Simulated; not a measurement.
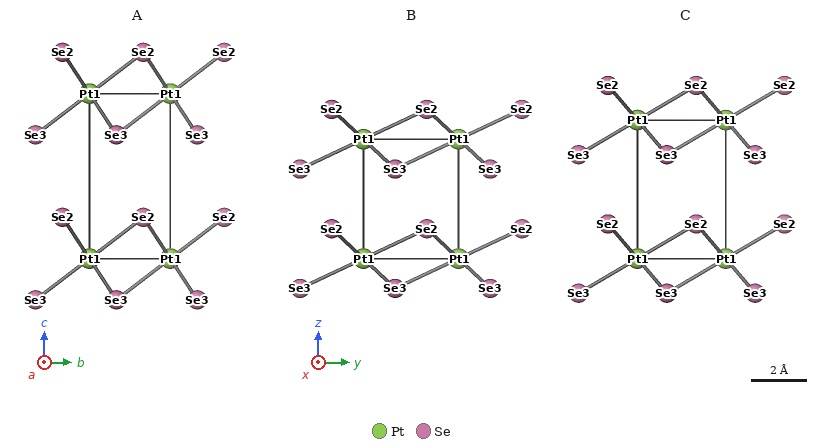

Solid PtSe₂ (P-3m1): the ratio of the cell's length along z to its lengths across, counted as 1 for the reference, is changed at fixed volume (a c/a path), with the atoms kept at their fractional coordinates. x, y and z are the Cartesian axes of the input. The picture is a ball-and-stick view of the cell of the calculation, seen along the a axis.

The calculation used DFT r2SCAN, scalar-relativistic, plane waves, PAW. (plane-wave cutoff 500 eV; k-point mesh 18 × 18 × 10; occupations gaussian; smearing width 0.15 eV; no spin polarisation). Energies (free energies at the smearing named) are counted from the cell as listed in its source, which wasn't relaxed.

Question: Rank the frames from lowest to highest energy.

Answer: Lowest first: C (the relative ratio 1.00, 0.0 meV/atom), B (the relative ratio 0.80, 129.8 meV/atom), A (the relative ratio 1.30, 174.3 meV/atom). Over the whole scan: of the computed points the lowest is at the relative ratio 1.00, 0.0 meV/atom. The end points stand at 129.8 meV/atom (0.80) and 174.3 meV/atom (1.30). The unrelaxed reference is under a pressure of 4.9 GPa. The distortion keeps the space group P-3m1. At the relative ratio 1.30 the cell of the drawing goes a 3.724 → 3.412 Å, b 3.724 → 3.412 Å, c 5.062 → 6.030 Å.

Limits of the set-up: without a dispersion correction the spacing of layers or molecules that only dispersion holds together is unreliable.

Timing: 8 of the runs behind this (r2SCAN single point; inputs of 3 atoms) took 44 to 56 s of wall time each (median 47 s), on one thread of Intel Xeon at 2.7 GHz. Launch command: `dft run input.yaml --threads 1 --pin off --max-ram 2560MiB --backend cpu --events-out ev --progress --plain --runs-dir out`. The hosts were shared, and the program was a development build.
